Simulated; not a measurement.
SiO$_{2}$

```cif
data_structure
_symmetry_space_group_name_H-M 'P 1'
_symmetry_Int_Tables_number 1
_cell_length_a 4.7144
_cell_length_b 9.4336
_cell_length_c 14.7312
_cell_angle_alpha 90.000
_cell_angle_beta 90.000
_cell_angle_gamma 90.000
_cell_volume 655.15
loop_
_atom_site_label
_atom_site_type_symbol
_atom_site_fract_x
_atom_site_fract_y
_atom_site_fract_z
_atom_site_occupancy
Si1 Si 0.75000 0.25000 0.06315 1
Si2 Si 0.25000 0.75000 0.06315 1
Si3 Si 0.25000 0.25000 0.56315 1
Si4 Si 0.75000 0.75000 0.56315 1
Si5 Si 0.00000 0.00000 0.31315 1
Si6 Si 0.50000 0.50000 0.31315 1
Si7 Si 0.50000 0.00000 0.81315 1
Si8 Si 0.00000 0.50000 0.81315 1
Si9 Si 0.50000 0.00000 0.18685 1
Si10 Si 0.00000 0.50000 0.18685 1
Si11 Si 0.00000 0.00000 0.68685 1
Si12 Si 0.50000 0.50000 0.68685 1
Si13 Si 0.75000 0.25000 0.43685 1
Si14 Si 0.25000 0.75000 0.43685 1
Si15 Si 0.25000 0.25000 0.93685 1
Si16 Si 0.75000 0.75000 0.93685 1
O1 O 0.87500 0.12500 0.37500 1
O2 O 0.37500 0.62500 0.37500 1
O3 O 0.37500 0.12500 0.87500 1
O4 O 0.87500 0.62500 0.87500 1
O5 O 0.87500 0.37500 0.12500 1
O6 O 0.37500 0.87500 0.12500 1
O7 O 0.37500 0.37500 0.62500 1
O8 O 0.87500 0.87500 0.62500 1
O9 O 0.62500 0.12500 0.12500 1
O10 O 0.12500 0.62500 0.12500 1
O11 O 0.12500 0.12500 0.62500 1
O12 O 0.62500 0.62500 0.62500 1
O13 O 0.62500 0.37500 0.37500 1
O14 O 0.12500 0.87500 0.37500 1
O15 O 0.12500 0.37500 0.87500 1
O16 O 0.62500 0.87500 0.87500 1
O17 O 0.00000 0.18622 0.00000 1
O18 O 0.50000 0.68622 0.00000 1
O19 O 0.50000 0.18622 0.50000 1
O20 O 0.00000 0.68622 0.50000 1
O21 O 0.50000 0.31378 0.00000 1
O22 O 0.00000 0.81378 0.00000 1
O23 O 0.00000 0.31378 0.50000 1
O24 O 0.50000 0.81378 0.50000 1
O25 O 0.25000 0.43622 0.25000 1
O26 O 0.75000 0.93622 0.25000 1
O27 O 0.75000 0.43622 0.75000 1
O28 O 0.25000 0.93622 0.75000 1
O29 O 0.25000 0.06378 0.25000 1
O30 O 0.75000 0.56378 0.25000 1
O31 O 0.75000 0.06378 0.75000 1
O32 O 0.25000 0.56378 0.75000 1
```

Space group Fddd; a cell that goes back to a database of computed crystals (as listed there, or changed since), not necessarily the ambient phase.

Theory: DFT r2SCAN, scalar-relativistic, plane waves, PAW.

In a PAW calculation such maps are meaningful between the atoms, not at the nuclei.

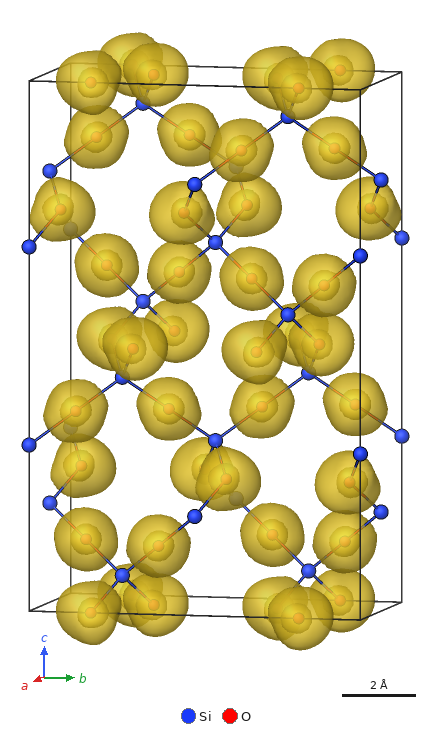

Figure 1. Isosurface of the electron localisation function at 0.75 (yellow), seen slightly off an axis. Only the valence region is drawn (cores and ρ < 0.01 e/Å³ removed). Sticks mark near contacts.

Question: What do the ELF domains correspond to?

Answer: The surface consists of 32 regions on O in which the atom's valence shell and bonds are merged, counted in one cell of 48 atoms. Any copies at cell faces, edges or corners count once. Profiles from the grid: Si–O (1.60 Å): the ELF peaks at about 0.85 between the atoms, as expected for a polar covalent bond.

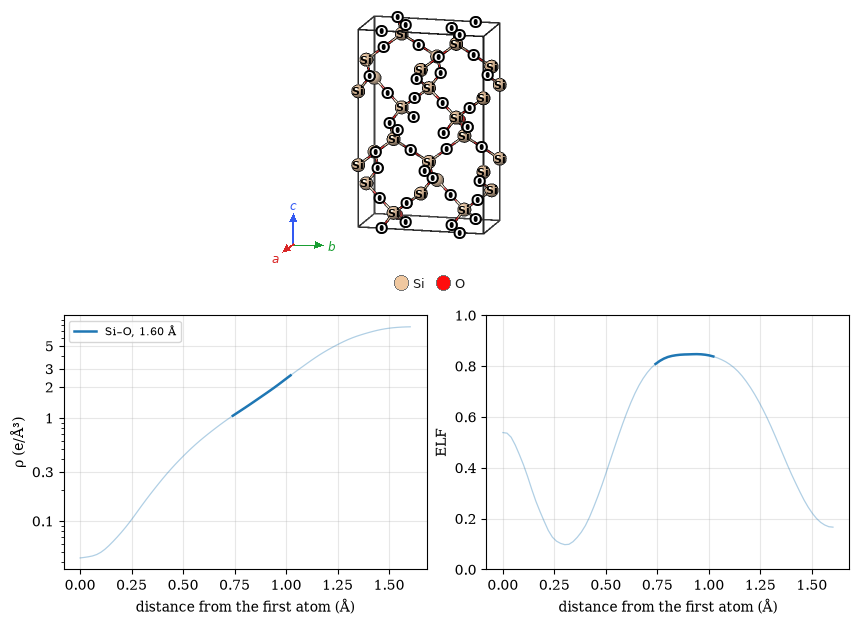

Figure 2. Valence pseudo-density and electron localisation function along straight lines between neighbouring atoms. Thin, pale parts lie inside the atomic spheres. The structure is drawn too.

Question: What kind of bonding do the profiles show?

Answer: Si–O (1.60 Å): ρ is about 1.3 e/Å³ halfway; the ELF peaks at about 0.85 between the atoms, as expected for a short, strongly polar bond.

Question: Does the calculation give a band gap?

Answer: It is gapped, with a Kohn–Sham gap of 6.4 eV on the k-point mesh (the band edges may lie off the mesh, which would make the gap smaller).

A run of the r2SCAN single point behind this (12 atoms in its input) took 29 s of wall time on 2 threads of AMD EPYC 7R43 (Zen 3), with a peak memory of 1.3 GiB. Launch command: `dft run input.yaml --threads 2 --pin off --max-ram 5120MiB --backend cpu --events-out ev --progress --plain --runs-dir out`. The host was shared with other jobs. The program was a development build.
